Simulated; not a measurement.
Structure data:

```yaml
crystal:
  lattice:
    - [5.68312, 0.00000, 0.00000]
    - [0.00000, 2.72320, 0.00000]
    - [-2.73071, 0.00000, 4.79441]
  atoms:
    - { symbol: Li, position: [0.50000, 0.50000, 0.50000] }
    - { symbol: Cu, position: [0.00000, 0.00000, 0.00000] }
    - { symbol: O, position: [0.42004, 0.00000, 0.74363] }
    - { symbol: O, position: [0.57996, 0.00000, 0.25637] }
    - { symbol: Li, position: [0.00000, 0.00000, 0.50000] }
    - { symbol: Cu, position: [0.50000, 0.50000, 0.00000] }
    - { symbol: O, position: [0.92004, 0.50000, 0.74363] }
    - { symbol: O, position: [0.07996, 0.50000, 0.25637] }
```

Q: Characterise the structure given above.

A: The solid is LiCuO$_{2}$. Space group C2/m (No. 12), lattice base-centred monoclinic. Content of the cell: 2 Li, 2 Cu, 4 O (Z = 2). Li is coordinated by six O in a distorted octahedral arrangement at 2.08 to 2.11 Å. The Cu atoms are each bonded to four O in a square planar arrangement at 1.85 Å. The neighbours of O are three Li and two Cu (2.08 to 2.11 Å to Li, 1.85 Å to Cu). Some metal-metal contacts may not be counted. With all bonds counted the structure is a three-dimensional framework. Leaving out the bonds to Li, what remains is CuO2 chains along [010].

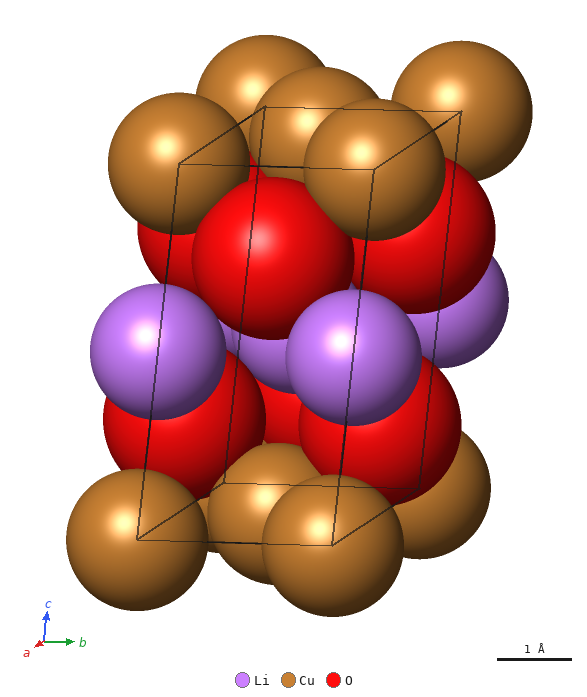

Crystal structure, space-filling style, seen slightly off an axis. Thin lines show the conventional unit cell, with boundary atoms drawn in all their periodic places.

Starting structure: a structure based on an entry of the Crystallography Open Database. The geometry comes from a coarse first relaxation with the program, DFT PBE+U+D3(BJ), scalar-relativistic, plane waves, PAW.

The PBE+U+D3(BJ) cell relaxation behind this (4 atoms in its input) took 33 s on 2 threads of Intel Xeon Platinum 8259CL (Skylake/Cascade Lake), with a peak memory of 0.49 GiB. Command: `dft run input.yaml --threads 2 --pin off --max-ram 5120MiB --backend cpu --events-out ev --progress --plain --runs-dir out`. The host was shared, and the program was a development build.
